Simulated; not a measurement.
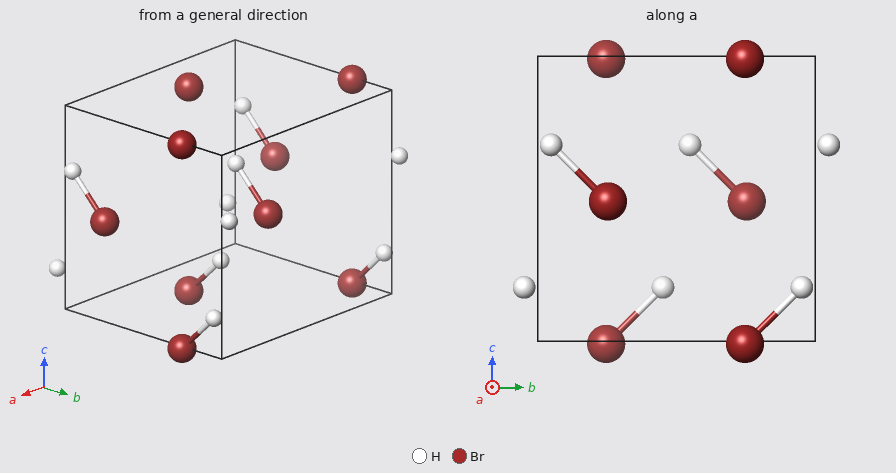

Drawn in the ball-and-stick manner and seen from a general direction and along the a axis. The parallelepiped is the conventional unit cell.

Unit-cell dimensions: a = 6.092 Å, b = 5.118 Å, c = 5.252 Å, α = 90.00°, β = 90.00°, γ = 90.00°.

Bonds shown: Br–H up to 1.81 Å (cut-off distances).

> What is the chemical formula?

HBr. The cell holds 4 H, 4 Br, counting shared atoms by their share.

> Identify the space group.

Cmc2_1 (No. 36), with H on 4a and Br on 4a.

> What is Br bonded to?

One H at about 1.5 Å.

Source of the structure: a structure based on an entry of the Crystallography Open Database. It was relaxed at fixed volume with DFT PBE+D3(BJ), scalar-relativistic, plane waves, PAW.

Run time: the PBE+D3(BJ) fixed-volume relaxation behind this (4 atoms in its input) took 15 s of wall time on one thread of AMD EPYC 9R14 (Zen 4). The host was shared, and the program was a development build.
